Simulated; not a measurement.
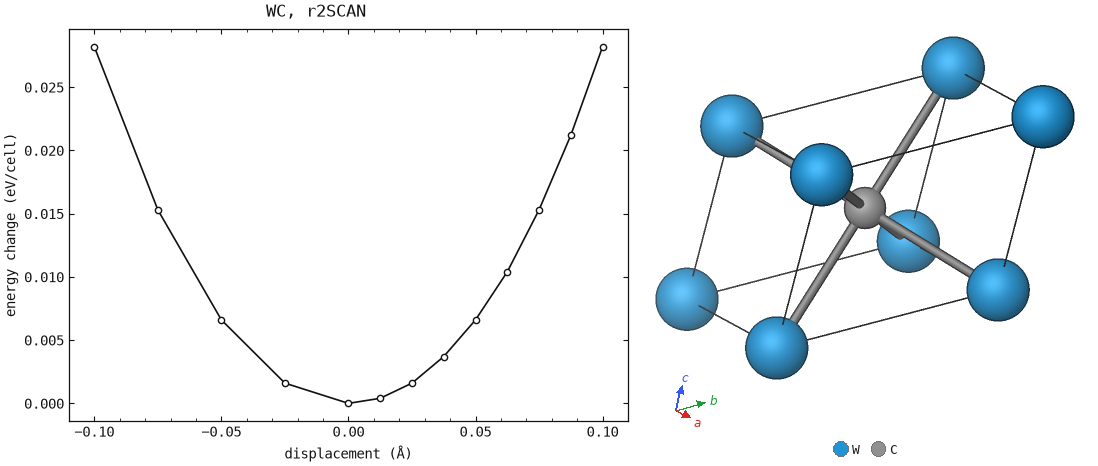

The figure shows the energy change against displacement for WC, space group Fm-3m (No. 225). The cell is drawn beside the plot.

The given structure:
```
CELL_PARAMETERS angstrom
0.00000 2.19268 2.19268
2.19268 0.00000 2.19268
2.19268 2.19268 0.00000
ATOMIC_POSITIONS crystal
W 0.00000 0.00000 0.00000
C 0.50000 0.50000 0.50000
```

Method: all atoms of one element of a crystal moved along a line, all else fixed, by plane-wave density functional theory with PAW datasets, free energies less that of the undisturbed cell, pressure positive in compression; scalar-relativistic. Level: r2SCAN, no spin polarisation.

wave cutoff 500 eV; k mesh 18×18×18; occupations Gaussian; smearing width 0.15 eV; k shift (0, 0, 0) (mesh steps); start as given; moved element W; direction (0, 0, −1) (Cartesian unit vector).

The points at displacement −0.075, −0.025, 0.05 and 0.1 follow from computed ones by symmetry.

From this curve and the settings, what does the calculation give for the force along the direction (sum over moved atoms) and pressure at the same points?

The force along the direction (sum over moved atoms) falls from 0.60 eV/Å at displacement −0.1000 Å to −0.60 eV/Å at 0.1000 Å, and changes sign near 0.000 Å. The pressure goes from −3.666 GPa at displacement −0.1000 Å to −3.666 GPa at 0.1000 Å, not monotonically, with a low of −5.246 GPa at 0.0000 Å.

```csv
displacement (Å),force along the direction (sum over moved atoms) (eV/Å),pressure (GPa)
-0.1000,0.60,-3.666
-0.0750,0.43,-4.361
-0.0500,0.27,-4.853
-0.0250,0.13,-5.148
0.0000,0.00,-5.246
0.0125,-0.06,-5.221
0.0250,-0.13,-5.148
0.0375,-0.20,-5.025
0.0500,-0.27,-4.853
0.0625,-0.35,-4.632
0.0750,-0.43,-4.361
0.0875,-0.52,-4.039
0.1000,-0.60,-3.666
```

Keep in mind: reference crystal is not relaxed.

Time and hardware: 9 of the runs behind this (r2SCAN single point; inputs of 2 atoms) took 12 to 44 s of wall time each (median 30 s), on one thread of Intel Xeon at 2.7 GHz. Launch command: `dft run input.yaml --threads 1 --pin off --max-ram 2560MiB --backend cpu --events-out ev --progress --plain --runs-dir out`. The hosts were shared, and the program was a development build.
